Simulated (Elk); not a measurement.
Take the following structure.

```
Ho As
1.0
     5.76900    0.00000    0.00000
     0.00000    5.76900    0.00000
     0.00000    0.00000    5.76900
Ho As
4 4
Direct
  0.50000 0.00000 0.00000
  0.50000 0.50000 0.50000
  0.00000 0.00000 0.50000
  0.00000 0.50000 0.00000
  0.00000 0.00000 0.00000
  0.00000 0.50000 0.50000
  0.50000 0.00000 0.50000
  0.50000 0.50000 0.00000
```

Question: What crystal do these data define?

Answer: The formula is HoAs. Space group: Fm-3m (No. 225). Lattice: face-centred cubic. The arrangement is known as rock salt (NaCl type). One cell contains 4 Ho, 4 As, 8 atoms in all. The polyhedra are HoAs6 octahedra; they share corners and edges. Ho sits among six As in an octahedral arrangement at 2.88 Å. Each As atom has six Ho in an octahedral arrangement at 2.88 Å around it. The bonds build a three-dimensional framework.

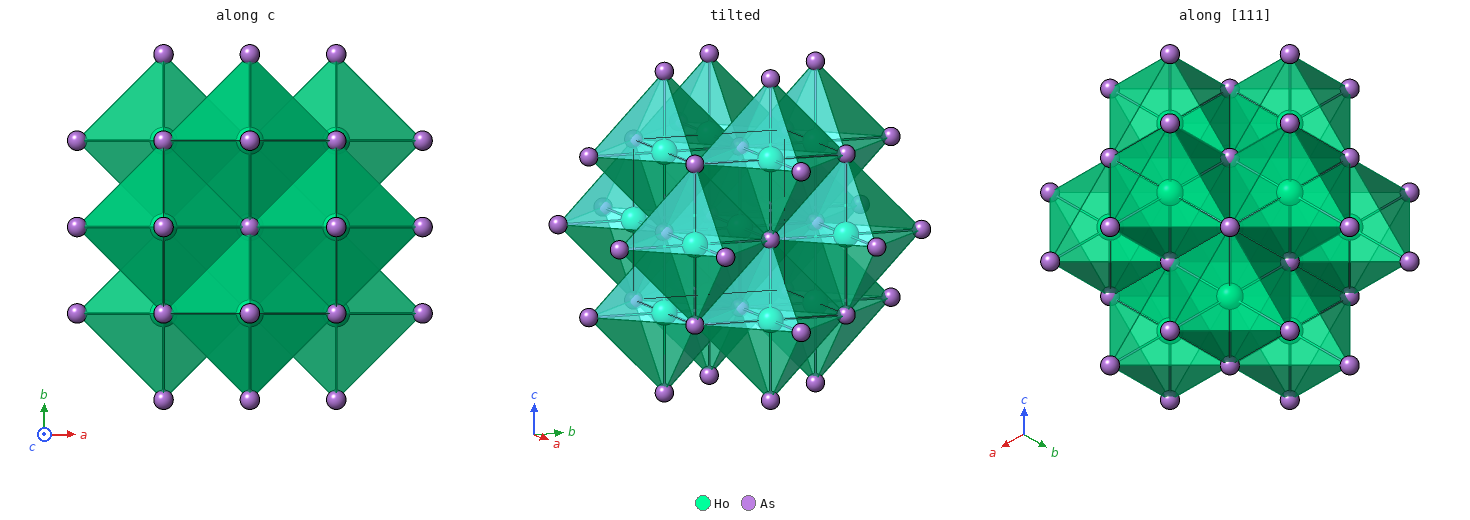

We look at a polyhedral model of the crystal along the c axis, slightly off an axis and along [111]. The conventional unit cell is outlined; an atom on or near a face, edge or corner is repeated at each equivalent position. Some atoms of the next cells are drawn as well. Colours: holmium green, arsenic purple.

The starting point was a structure as deposited in the Crystallography Open Database. Earlier steps of the study may have refined or changed the cell and positions. It went into a calculation with Elk.

The Elk run behind this (2 atoms in its input) needed 13 min of wall time on one thread (processor not recorded).
